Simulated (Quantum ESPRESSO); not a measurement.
Run report: MnSe, projected density-of-states run (part 2 of 2)

MnSe (4 atoms in the cell); Kohn-Sham DFT of a periodic cell, PBEsol, DFT+U, GBRV 1.5 PBEsol, spin-polarised (Quantum ESPRESSO 7.5); cutoff 612.26 eV, 3×3×3 k-mesh, Gaussian smearing of 0.05 eV, collinear spins. The structure derives from an entry of the Crystallography Open Database.

Geometry of the input (Å; fractional positions):
```
0.0000  5.4480  5.4480
2.7240  0.0000  2.7240
2.7240  2.7240  0.0000
Mn 0.0000  0.0000  0.0000
Se 0.2500  0.5000  0.5000
Mn 0.5000  -0.0000  0.0000
Se 0.7500  0.5000  0.5000
```

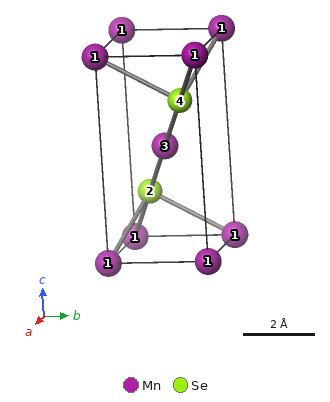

*The input geometry (ball-and-stick view of the reduced cell, seen slightly off an axis; atoms are numbered from 1 in the order of the input).*

**The program's output, continued**
```
     iteration #  5     ecut=    45.00 Ry     beta= 0.30
     Davidson diagonalization with overlap
     ethr =  2.39E-05,  avg # of iterations =  2.0

     negative rho (up, down):  3.168E-04 3.168E-04

     total energy              =    -508.68143372 Ry
     estimated scf accuracy    <       0.00093252 Ry

     total magnetization       =     0.00 Bohr mag/cell
     absolute magnetization    =     9.46 Bohr mag/cell

     iteration #  6     ecut=    45.00 Ry     beta= 0.30
     Davidson diagonalization with overlap
     ethr =  2.22E-06,  avg # of iterations =  6.4

     negative rho (up, down):  3.207E-04 3.207E-04

     total energy              =    -508.68127241 Ry
     estimated scf accuracy    <       0.00118049 Ry

     total magnetization       =    -0.00 Bohr mag/cell
     absolute magnetization    =     9.46 Bohr mag/cell

     iteration #  7     ecut=    45.00 Ry     beta= 0.30
     Davidson diagonalization with overlap
     ethr =  2.22E-06,  avg # of iterations =  2.0

     negative rho (up, down):  3.161E-04 3.162E-04

     total energy              =    -508.68135992 Ry
     estimated scf accuracy    <       0.00011331 Ry

     total magnetization       =    -0.00 Bohr mag/cell
     absolute magnetization    =     9.45 Bohr mag/cell

     iteration #  8     ecut=    45.00 Ry     beta= 0.30
     Davidson diagonalization with overlap
     ethr =  2.70E-07,  avg # of iterations =  2.0

     negative rho (up, down):  3.146E-04 3.146E-04

     total energy              =    -508.68137367 Ry
     estimated scf accuracy    <       0.00001094 Ry

     total magnetization       =    -0.00 Bohr mag/cell
     absolute magnetization    =     9.45 Bohr mag/cell

     iteration #  9     ecut=    45.00 Ry     beta= 0.30
     Davidson diagonalization with overlap
     ethr =  2.60E-08,  avg # of iterations =  4.5

     negative rho (up, down):  3.139E-04 3.139E-04

     total energy              =    -508.68138433 Ry
     estimated scf accuracy    <       0.00000577 Ry

     total magnetization       =     0.00 Bohr mag/cell
     absolute magnetization    =     9.45 Bohr mag/cell

     iteration # 10     ecut=    45.00 Ry     beta= 0.30
     Davidson diagonalization with overlap
     ethr =  1.37E-08,  avg # of iterations =  1.6

     negative rho (up, down):  3.131E-04 3.131E-04

     total energy              =    -508.68138151 Ry
     estimated scf accuracy    <       0.00001007 Ry

     total magnetization       =     0.00 Bohr mag/cell
     absolute magnetization    =     9.45 Bohr mag/cell

     iteration # 11     ecut=    45.00 Ry     beta= 0.30
     Davidson diagonalization with overlap
     ethr =  1.37E-08,  avg # of iterations =  2.0

     negative rho (up, down):  3.131E-04 3.131E-04

     total energy              =    -508.68138263 Ry
     estimated scf accuracy    <       0.00000069 Ry

     total magnetization       =     0.00 Bohr mag/cell
     absolute magnetization    =     9.45 Bohr mag/cell

     iteration # 12     ecut=    45.00 Ry     beta= 0.30
     Davidson diagonalization with overlap
     ethr =  1.64E-09,  avg # of iterations =  2.5

     negative rho (up, down):  3.131E-04 3.131E-04

     total energy              =    -508.68138266 Ry
     estimated scf accuracy    <       0.00000021 Ry

     total magnetization       =     0.00 Bohr mag/cell
     absolute magnetization    =     9.45 Bohr mag/cell

     iteration # 13     ecut=    45.00 Ry     beta= 0.30
     Davidson diagonalization with overlap
     ethr =  4.94E-10,  avg # of iterations =  2.8

     negative rho (up, down):  3.130E-04 3.130E-04

     Magnetic moment per site  (integrated on atomic sphere of radius R)
     atom   1 (R=0.146)  charge= 13.3146  magn=  4.4496
     atom   2 (R=0.146)  charge=  4.4140  magn= -0.0000
     atom   3 (R=0.146)  charge= 13.3146  magn= -4.4496
     atom   4 (R=0.146)  charge=  4.4140  magn= -0.0000

     End of self-consistent calculation

     =================== HUBBARD OCCUPATIONS ===================
     ------------------------ ATOM    1 ------------------------
     Tr[ns(  1)] (up, down, total) =   4.98393  0.49331  5.47724
     Atomic magnetic moment for atom   1 =   4.49062
     SPIN  1
     eigenvalues:
       0.995  0.995  0.998  0.998  0.998
     eigenvectors (columns):
      -0.540 -0.840  0.000  0.047  0.043
      -0.024  0.046 -0.577 -0.175  0.796
      -0.052  0.002  0.577 -0.777  0.246
       0.840 -0.540 -0.000 -0.043  0.047
       0.028  0.044  0.577  0.601  0.550
     occupation matrix ns (before diag.):
       0.995  0.000 -0.000  0.000  0.000
       0.000  0.998  0.000  0.000  0.000
      -0.000  0.000  0.998  0.000 -0.000
       0.000  0.000  0.000  0.995 -0.000
       0.000  0.000 -0.000 -0.000  0.998
     SPIN  2
     eigenvalues:
       0.033  0.034  0.034  0.196  0.196
     eigenvectors (columns):
       0.000 -0.022  0.022 -0.707 -0.707
      -0.577  0.203  0.790 -0.007  0.024
       0.577  0.786  0.219 -0.024  0.007
      -0.000  0.022  0.022  0.707 -0.707
       0.577 -0.583  0.571  0.018  0.018
     occupation matrix ns (before diag.):
       0.196 -0.002  0.002  0.000 -0.004
      -0.002  0.034  0.000 -0.004  0.000
       0.002  0.000  0.034 -0.004 -0.000
       0.000 -0.004 -0.004  0.196 -0.000
      -0.004  0.000 -0.000 -0.000  0.034
     ------------------------ ATOM    3 ------------------------
     Tr[ns(  3)] (up, down, total) =   0.49332  4.98393  5.47725
     Atomic magnetic moment for atom   3 =  -4.49061
     SPIN  1
     eigenvalues:
       0.033  0.034  0.034  0.196  0.196
     eigenvectors (columns):
       0.000 -0.025  0.018  0.806  0.590
      -0.577  0.089  0.811  0.003 -0.025
       0.577  0.747  0.329  0.023 -0.010
       0.000  0.018  0.025 -0.590  0.806
       0.577 -0.658  0.483 -0.020 -0.015
     occupation matrix ns (before diag.):
       0.196 -0.002  0.002  0.000 -0.004
      -0.002  0.034  0.000 -0.004  0.000
       0.002  0.000  0.034 -0.004 -0.000
       0.000 -0.004 -0.004  0.196 -0.000
      -0.004  0.000 -0.000 -0.000  0.034
     SPIN  2
     eigenvalues:
       0.995  0.995  0.998  0.998  0.998
     eigenvectors (columns):
      -0.557 -0.828  0.000  0.048  0.042
      -0.023  0.047 -0.577 -0.151  0.801
      -0.052  0.004  0.577 -0.769  0.270
       0.828 -0.557 -0.000 -0.042  0.048
       0.029  0.043  0.577  0.618  0.531
     occupation matrix ns (before diag.):
       0.995  0.000 -0.000  0.000  0.000
       0.000  0.998  0.000  0.000  0.000
      -0.000  0.000  0.998  0.000 -0.000
       0.000  0.000  0.000  0.995 -0.000
       0.000  0.000 -0.000 -0.000  0.998

     Number of occupied Hubbard levels =   10.9545

 ------ SPIN UP ------------

          k = 0.0000 0.0000 0.0000 (  2815 PWs)   bands (ev):

   -72.7669 -67.7370 -41.6337 -41.6126 -41.6126 -36.7069 -36.6943 -36.6943
    -4.6743  -3.4934   2.5329   3.3770   3.3770   3.9485   3.9485   4.7086
     8.1214   8.1214   8.3533   8.3533   8.3553  10.9597  11.7743  11.7743
    11.8658  12.1985  12.3898  12.3898  14.8040  14.8040  17.9468  18.3284
    18.3284

          k = 0.4714 0.4714-0.4714 (  2785 PWs)   bands (ev):

   -72.7668 -67.7369 -41.6333 -41.6150 -41.6132 -36.7063 -36.6977 -36.6951
    -3.8541  -3.4860   3.0896   3.5031   3.5108   3.5770   4.0562   4.7070
     5.2996   6.0650   6.8934   8.4046   8.4886  11.1821  11.5311  11.8933
    11.9705  12.4309  12.4572  13.0763  15.6875  15.7529  15.8109  17.3485
    18.3111

          k = 0.9428 0.0000-0.0000 (  2777 PWs)   bands (ev):

   -72.7668 -67.7368 -41.6333 -41.6150 -41.6132 -36.7063 -36.6977 -36.6951
    -3.7803  -3.5640   2.9043   3.3364   3.4994   3.7385   4.0560   4.7130
     5.5815   6.9960   7.0382   7.3251   8.1311  11.1327  11.3452  12.0779
    12.1788  12.4147  12.4228  13.3952  15.3134  15.6301  15.8130  17.5335
    18.0432

          k =-0.0000-0.9428 0.9428 (  2782 PWs)   bands (ev):

   -72.7667 -67.7368 -41.6331 -41.6150 -41.6150 -36.7061 -36.6975 -36.6974
    -3.3977  -3.3976   3.1342   3.3257   3.4821   3.7827   3.8581   4.7982
     5.2719   5.4616   6.0438   7.2834   7.8517  11.1125  11.8467  11.9831
    12.1627  12.2755  13.1243  14.3016  14.7912  16.4382  17.3233  17.4659
    17.6043

          k =-0.2357 0.2357 0.2357 (  2798 PWs)   bands (ev):

   -72.7670 -67.7368 -41.6336 -41.6126 -41.6126 -36.7068 -36.6943 -36.6943
    -4.4328  -3.8528   3.0412   3.3923   3.3923   3.9506   3.9506   5.0007
     6.6329   7.6429   7.6429   8.9155   8.9155  11.5058  11.6521  11.6521
    12.2332  12.2332  12.5381  13.0453  15.7255  15.7255  16.6257  17.3469
    17.6415

          k = 0.2357 0.7071-0.2357 (  2766 PWs)   bands (ev):

   -72.7669 -67.7367 -41.6332 -41.6150 -41.6132 -36.7064 -36.6977 -36.6951
    -3.9414  -3.3853   3.0800   3.3170   3.4808   3.8067   4.0583   4.9159
     5.2822   5.9056   7.1156   7.8279   8.1586  11.3444  11.4841  11.7868
    12.3387  12.3451  12.9735  13.9024  14.9944  16.2329  16.7230  17.2886
    17.6230

 ------ SPIN DOWN ----------

          k = 0.0000 0.0000 0.0000 (  2815 PWs)   bands (ev):

   -72.7670 -67.7369 -41.6337 -41.6127 -41.6127 -36.7068 -36.6942 -36.6942
    -4.6743  -3.4934   2.5329   3.3769   3.3769   3.9485   3.9485   4.7085
     8.1214   8.1214   8.3533   8.3533   8.3553  10.9597  11.7744  11.7744
    11.8659  12.1985  12.3898  12.3898  14.8040  14.8040  17.9468  18.3284
    18.3284

          k = 0.4714 0.4714-0.4714 (  2785 PWs)   bands (ev):

   -72.7669 -67.7368 -41.6333 -41.6151 -41.6133 -36.7062 -36.6976 -36.6950
    -3.8541  -3.4860   3.0896   3.5031   3.5108   3.5769   4.0562   4.7070
     5.2995   6.0650   6.8934   8.4046   8.4886  11.1821  11.5312  11.8933
    11.9706  12.4309  12.4572  13.0764  15.6875  15.7529  15.8109  17.3485
    18.3111

          k = 0.9428 0.0000-0.0000 (  2777 PWs)   bands (ev):

   -72.7669 -67.7367 -41.6333 -41.6151 -41.6133 -36.7062 -36.6976 -36.6950
    -3.7803  -3.5640   2.9042   3.3364   3.4993   3.7384   4.0559   4.7129
     5.5814   6.9960   7.0382   7.3251   8.1311  11.1327  11.3453  12.0779
    12.1788  12.4148  12.4228  13.3952  15.3134  15.6301  15.8131  17.5335
    18.0432

          k =-0.0000-0.9428 0.9428 (  2782 PWs)   bands (ev):

   -72.7668 -67.7367 -41.6331 -41.6151 -41.6150 -36.7060 -36.6974 -36.6974
    -3.3977  -3.3976   3.1342   3.3257   3.4821   3.7826   3.8581   4.7982
     5.2719   5.4616   6.0438   7.2834   7.8517  11.1126  11.8467  11.9831
    12.1627  12.2756  13.1243  14.3016  14.7912  16.4382  17.3233  17.4659
    17.6043

          k =-0.2357 0.2357 0.2357 (  2798 PWs)   bands (ev):

   -72.7671 -67.7368 -41.6337 -41.6127 -41.6127 -36.7068 -36.6942 -36.6942
    -4.4328  -3.8528   3.0411   3.3923   3.3923   3.9505   3.9505   5.0006
     6.6329   7.6429   7.6429   8.9155   8.9155  11.5058  11.6522  11.6522
    12.2333  12.2333  12.5381  13.0453  15.7255  15.7255  16.6257  17.3469
    17.6415

          k = 0.2357 0.7071-0.2357 (  2766 PWs)   bands (ev):

   -72.7669 -67.7367 -41.6333 -41.6151 -41.6133 -36.7063 -36.6976 -36.6950
    -3.9414  -3.3853   3.0800   3.3170   3.4808   3.8066   4.0582   4.9159
     5.2822   5.9055   7.1156   7.8278   8.1586  11.3444  11.4841  11.7868
    12.3387  12.3451  12.9736  13.9024  14.9944  16.2329  16.7231  17.2885
    17.6229

     the Fermi energy is    10.1945 ev

!    total energy              =    -508.68138273 Ry
     estimated scf accuracy    <          4.4E-09 Ry
     smearing contrib. (-TS)   =      -0.00000000 Ry
     internal energy E=F+TS    =    -508.68138273 Ry

     The total energy is F=E-TS. E is the sum of the following terms:
     one-electron contribution =    -280.89667039 Ry
     hartree contribution      =     154.51206646 Ry
     xc contribution           =    -111.85078353 Ry
     ewald contribution        =    -270.57218067 Ry
     Hubbard energy            =       0.12618539 Ry

     total magnetization       =     0.00 Bohr mag/cell
     absolute magnetization    =     9.45 Bohr mag/cell

     convergence has been achieved in  13 iterations

     negative rho (up, down):  3.130E-04 3.130E-04

     Forces acting on atoms (cartesian axes, Ry/au):

     atom    1 type  1   force =    -0.00000085    0.00000085    0.00000085
     atom    2 type  2   force =     0.00000022   -0.00000022   -0.00000022
     atom    3 type  3   force =     0.00000008   -0.00000008   -0.00000008
     atom    4 type  4   force =     0.00000055   -0.00000055   -0.00000055

     Total force =     0.000002     Total SCF correction =     0.000007
     SCF correction compared to forces is large: reduce conv_thr to get better values

     Computing stress (Cartesian axis) and pressure

     negative rho (up, down):  3.130E-04 3.130E-04
          total   stress  (Ry/bohr**3)                   (kbar)     P=       13.17
   0.00008949   0.00005154   0.00005154           13.17        7.58        7.58
   0.00005154   0.00008949  -0.00005154            7.58       13.17       -7.58
   0.00005154  -0.00005154   0.00008949            7.58       -7.58       13.17

=------------------------------------------------------------------------------=
   JOB DONE.
=------------------------------------------------------------------------------=
```

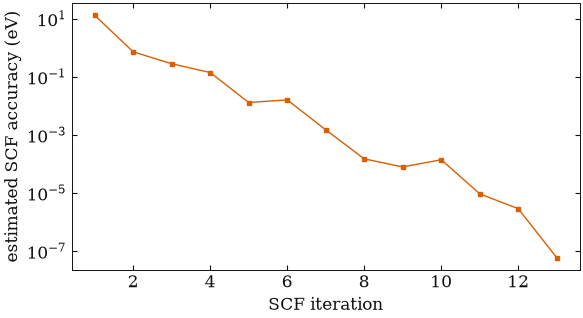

*Convergence of the self-consistent field: estimated SCF accuracy against the iteration.*

The field takes 13 iterations in all.

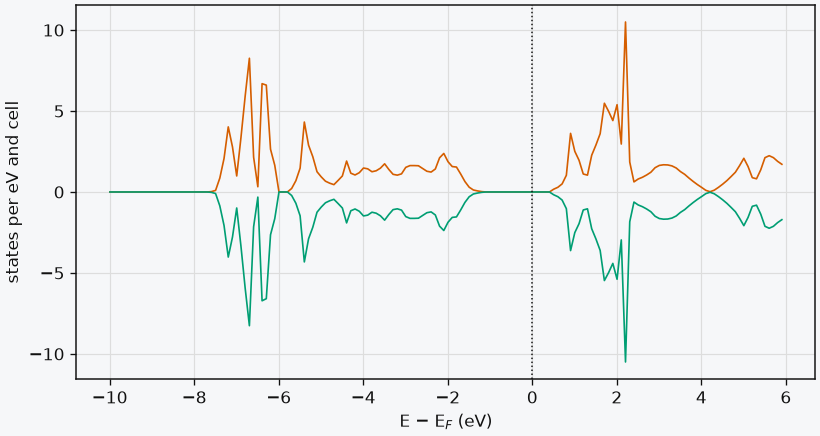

*Density of states from the levels on the mesh of the run, whose fine structure reflects that mesh, with energies from the Fermi level of the run (spin down drawn downwards).*

At the top of the window the curve may fall because the computed bands end.

**Results in brief**

```json
{"quantity": "outcome", "value": "converged"}
{"quantity": "space group (tolerance 0.01 Å)", "value": "Fm-3m (225)"}
{"quantity": "electrons treated", "value": "42"}
{"quantity": "free energy", "value": "−6920.9628 eV"}
{"quantity": "Fermi energy", "value": "10.194 eV"}
{"quantity": "gap on the k-point mesh", "value": "2.04 eV"}
{"quantity": "net moment of the cell", "value": "0.00 μB"}
{"quantity": "integrated absolute moment", "value": "9.45 μB"}
{"quantity": "pressure", "value": "1.32 GPa"}
{"quantity": "largest force (length of the vector)", "value": "under 0.001 eV/Å"}
{"quantity": "hardware", "value": "1 thread of Arm Neoverse V1, 24 GiB of memory available, shared host"}
{"quantity": "wall time", "value": "2.8 min"}
{"quantity": "peak memory", "value": "0.31 GiB"}
```

**Notes**

Notes on the run: SCF correction compared to forces is large; negative rho. Points of doubt noted for this run: coarse mesh. The k-point mesh may be coarse for a cell of this size, so the results may not be converged.
